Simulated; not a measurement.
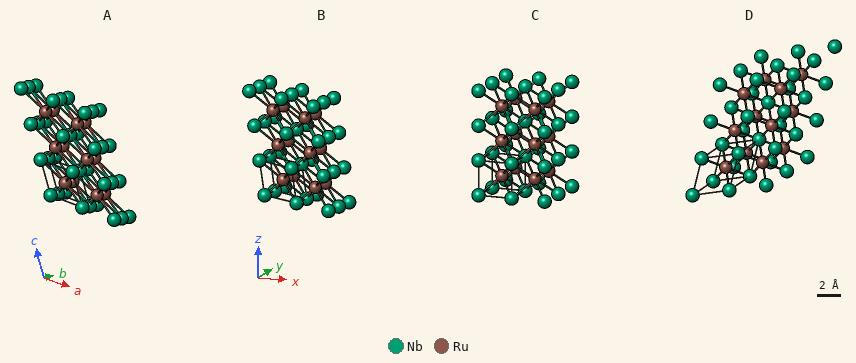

Frames of a one-coordinate scan of crystalline NbRu (Pm-3m). x, y and z are the Cartesian axes of the input. The picture is a ball-and-stick view of the cell of the calculation, repeated 2 × 2 × 3 with one cell outlined, seen slightly off an axis.

All numbers below come from DFT PBEsol, scalar-relativistic, plane waves, PAW. Set-up: plane-wave cutoff 420 eV; k-point mesh 16 × 16 × 16; occupations gaussian; smearing width 0.15 eV; no spin polarisation. Energies (free energies at the smearing named) are counted from the cell as listed in its source, which wasn't relaxed.

Q: Which coordinate changes from frame to frame?

A: The ratio of the cell's length along [111] to its lengths across, counted as 1 for the reference, is changed at fixed volume (a trigonal path), with the atoms kept at their fractional coordinates. In the frames the relative ratio is 0.50 (A), 0.71 (B), 1.00 (C), 1.70 (D). Their energies are 7833 meV/atom, 860 meV/atom, 0 meV/atom, 537 meV/atom.

Time and hardware: 11 of the runs behind this (PBEsol single point; inputs of 2 atoms) took 7.1 to 21 s of wall time each (median 13 s), on one thread of Arm Neoverse V1. The hosts were shared, so the times are rough. The program was a development build.
